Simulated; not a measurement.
# ZrN: response properties, part 2 of 2

The task, for ZrN: follow the modes with volume, compute the optical spectrum and estimate band transport.

DFT PBEsol, scalar-relativistic, plane waves, PAW. The steps go on from the part before.

### Step 10. Dielectric function

input.yaml

```yaml
crystal:
  lattice:
    - [0.0, 2.276540574, 2.276540574]
    - [2.276540574, 0.0, 2.276540574]
    - [2.276540574, 2.276540574, 0.0]
  atoms:
    - { symbol: Zr, position: [0.0, 0.0, 0.0] }
    - { symbol: "N", position: [0.5, 0.5, 0.5] }
basis:
  ecutwfc: 420
kpoints:
  mp_grid: { grid: [16, 16, 16] }
hamiltonian:
  xc: pbesol
scf:
  occupations: { method: fermi_dirac, width: 0.15 }
  n_extra_bands: 12
output:
  eigenvalues: true
  optics: { e_range: [0, 14], sigma: 0.1, nscf_kmesh: { grid: [26, 26, 26] } }
checkpoint:
  read: start.run
  write: ck
  compress: false
  write_wavefunctions: false
  write_every: 100000
```

On the command line:

```sh
> dft run input.yaml --threads 1 --pin off --max-ram 3072MiB --backend cpu --events-out ev --progress --plain --runs-dir out
```

What it wrote (excerpt; [...] marks lines left out):

```text
Warning: checkpoint.read: basis.xc_grid differs: saved 2, current 1 (points along each axis for each point of the dense box; where the key is left out runs that use forces, runs that use the stress, dielectric runs by a finite field, finite-displacement phonons, runs of [...]
Warning: RAYON_NUM_THREADS=1 ignored (pool sized by the plan → 1); use --threads N
scf.n_extra_bands = 12 over 9 filled bands (N_el = 17.0): the run solves 21 bands
[...]
Pseudopotentials: kind: paw
Pseudopotential: Zr, paw, valence charge 12, recommended cutoff 420 eV (normal), Zr.paw
Pseudopotential: N, paw, valence charge 5, recommended cutoff 420 eV (normal), N.paw
Functional definition: PBEsol
[...]
Crystal: 2 atoms, lattice volume = 23.597 Å³
Basis set: ecut = 420 eV, 459 PW (Γ)
Bands: 21, of which v1, the nominal top of the filled ones, is band 9 counted from 1 (8 counted from 0)
Symmetry: 48 space group operations
Space group: Fm-3m (ITA 225), of the structure as read, at distance tolerance 2.9e-5 Å
k-points: 145 of 4096
[...]
SCF iter   1: F=—  HF=-4510.999211 eV  |F-HF|=—  |Δ(HF+E_count)|=         —  Δρ=1.13e-7  dr2=5.72e-13  ethr=1.02e-8  ⟨swp⟩=3.0  Hψ=21389  notcnv=0
[...]
SCF iter   6: F=-4510.999211 eV  HF=-4510.999211 eV  |F-HF|=9.09e-13  |Δ(HF+E_count)|=  9.09e-13  Δρ=1.58e-9  dr2=1.82e-16  ethr=1.00e-12  ⟨swp⟩=1.0  Hψ=6670  notcnv=0
[...]
NSCF: frozen V_eff on 511 k-points
[...]
SCF converged after 6 iterations
Free energy (F): -4510.999211 eV
[...]
E sigma→0 (E₀):  -4510.975863 eV
Entropy (-TS):   -0.046697 eV (-23.349 meV/atom)
Fermi energy:    17.915548 eV
[...]
--- Band table (eV; the first three rows and the last of 145) ---
  k-point 0: bands = ["-31.4701", "-9.0961", "-9.0961", "-9.0961", "1.6167", "15.2594", "15.2594", "15.2594", "17.4941", "17.4941", "17.4941", "19.5413", "19.5413", "20.9717", "27.0345", "40.8222", "40.8222", "40.8222", "42.7440", "42.7440", "42.7440"]
[...]
```

Run time: 43 s. Hardware: 1 thread of AMD EPYC 9R45 (Zen 5), shared host; peak memory 1.3 GiB.

This is the independent-particle response: no local fields and no excitons. The Drude term is undamped. The solved bands cover transitions up to 12.0 eV in what follows. From optics.tsv, light polarised along x (all directions alike):

```csv
E (eV),ε₁,ε₂
0.4,-491.67,5.48
0.8,-117.94,0.89
1.2,-48.48,0.43
1.6,-23.96,0.33
2.0,-12.48,0.44
2.4,-6.11,0.55
2.8,-2.03,0.81
3.2,0.72,1.18
3.6,2.71,1.61
4.0,4.46,1.99
4.4,6.45,3.25
4.8,7.02,5.30
5.2,6.42,6.93
5.6,5.62,7.77
6.0,4.80,8.58
6.4,3.24,9.13
6.8,2.56,8.14
7.2,2.45,8.03
7.6,2.39,8.45
8.0,-0.02,8.75
8.4,0.77,8.10
8.8,0.09,8.34
9.2,-1.10,8.37
9.6,-1.54,8.06
10.0,-4.32,7.22
10.4,-4.36,4.48
10.8,-2.93,4.01
11.2,-3.73,4.03
11.6,-4.02,1.93
12.0,-2.71,1.39
```

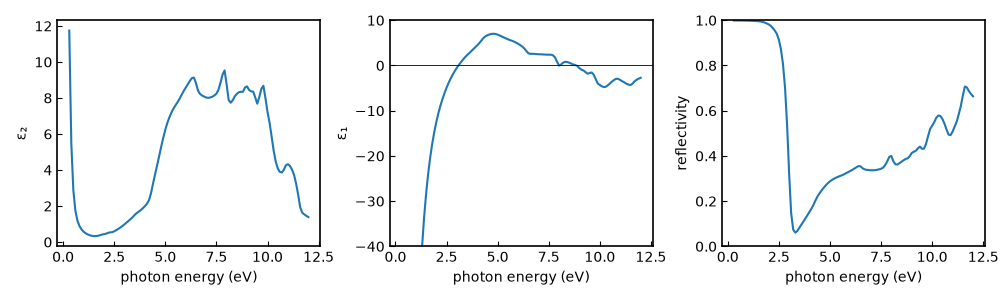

Imaginary and real parts of the dielectric function and the reflectivity at normal incidence; ε₁ is cut off at −40.

### Step 11. Band transport

Changes to input.yaml since step 10:

```diff
@@ -16,6 +16,5 @@
   occupations: { method: fermi_dirac, width: 0.15 }
-  n_extra_bands: 12
 output:
   eigenvalues: true
-  optics: { e_range: [0, 14], sigma: 0.1, nscf_kmesh: { grid: [26, 26, 26] } }
+  states_by_energy: {}
 checkpoint:
```

On the command line:

```sh
> dft run input.yaml --threads 1 --pin off --max-ram 3072MiB --backend cpu --events-out ev --progress --plain --runs-dir out
```

What it wrote (excerpt; [...] marks lines left out):

```text
Warning: checkpoint.read: basis.xc_grid differs: saved 2, current 1 (points along each axis for each point of the dense box; where the key is left out runs that use forces, runs that use the stress, dielectric runs by a finite field, finite-displacement phonons, runs of [...]
Warning: RAYON_NUM_THREADS=1 ignored (pool sized by the plan → 1); use --threads N
[...]
[... 4 set-up lines as earlier in the session ...]
[...]
Crystal: 2 atoms, lattice volume = 23.597 Å³
Basis set: ecut = 420 eV, 459 PW (Γ)
Bands: 13, of which v1, the nominal top of the filled ones, is band 9 counted from 1 (8 counted from 0)
[... 2 set-up lines as earlier in the session ...]
k-points: 145 of 4096
[...]
SCF iter   1: F=—  HF=-4510.999211 eV  |F-HF|=—  |Δ(HF+E_count)|=         —  Δρ=4.21e-7  dr2=2.57e-11  ethr=2.91e-8  ⟨swp⟩=3.3  Hψ=15134  notcnv=0
[...]
SCF iter   6: F=-4510.999211 eV  HF=-4510.999211 eV  |F-HF|=9.09e-13  |Δ(HF+E_count)|=  9.09e-13  Δρ=2.33e-8  dr2=1.00e-13  ethr=1.00e-12  ⟨swp⟩=1.0  Hψ=4350  notcnv=0
[...]
NSCF: frozen V_eff on 8 k-points
SCF converged after 6 iterations
Free energy (F): -4510.999211 eV
[...]
E sigma→0 (E₀):  -4510.975863 eV
Entropy (-TS):   -0.046697 eV (-23.349 meV/atom)
Fermi energy:    17.915548 eV
[...]
--- Band table (eV; the first three rows and the last of 145) ---
  k-point 0: bands = ["-31.4701", "-9.0961", "-9.0961", "-9.0961", "1.6167", "15.2594", "15.2594", "15.2594", "17.4941", "17.4941", "17.4941", "19.5413", "19.5413"]
[...]
```

Run time: 100 s. Hardware: 1 thread of AMD EPYC 9R45 (Zen 5), shared host; peak memory 0.86 GiB.

The run writes states_by_energy.tsv. A short post-processing fills those states by a Fermi function and sums the velocity products: constant relaxation time τ, rigid bands.

```csv
T (K),"S xx, yy, zz (μV/K)","σ/τ xx, yy, zz (10²⁰/(Ω·m·s))",plasma energy (eV)
300,"-2.8, -2.8, -2.8","16.2, 16.2, 16.2","8.91, 8.91, 8.91"
600,"-5.6, -5.6, -5.6","16.2, 16.2, 16.2","8.91, 8.91, 8.91"
900,"-8.4, -8.4, -8.4","16.2, 16.2, 16.2","8.90, 8.90, 8.90"
```

### Step 12. Results

The summary covers parts 1 to 2.

| quantity | value |
| --- | --- |
| optical modes at Γ | 499 cm⁻¹ |
| optical modes at Γ at 0.98 V | 519 cm⁻¹ |
| optical modes at Γ at 1.02 V | 479 cm⁻¹ |
| bulk modulus from the two pressures | 269 GPa |
| mode Grüneisen parameters | 1.97 to 1.97, mean 1.97 |
| highest peak of ε₂ (x) above 0.3 eV | 9.5 at 7.9 eV |
| reflectivity at 2.2 eV (x) | 0.97 |
| plasma energy from the transport run at 300 K | 8.91 eV |
| states at the chemical potential | 0.65 per eV per cell |
| step 4, run with mixing.algorithm broyden, mixing.beta 0.7 (against step 3) | 0.0 meV/atom |
| step 7, run with xc_grid 2, dr2_threshold 1.0e-11 (against step 6) | 0.0 meV/atom |

**Reading.** All optical modes at Γ are real, so no distortion that keeps the cell lowers the energy to second order; that says nothing of other wave vectors. Every real mode has a positive γ; these are zone-centre modes alone. ε₁ along x is negative up to 3.1 eV, where the metal reflects strongly; free carriers and interband transitions both shape it. The conductivity over τ is alike along the three axes. κe/(σT) is 2.44×10⁻⁸ W·Ω/K², against 2.44 for the Wiedemann–Franz law. Seebeck coefficients of a few μV/K are small differences, uncertain even in sign. Spin polarisation is off in the runs that give these values; a magnetic solution could lie lower. In a metal such response values depend on mesh and smearing, which were not converged here.
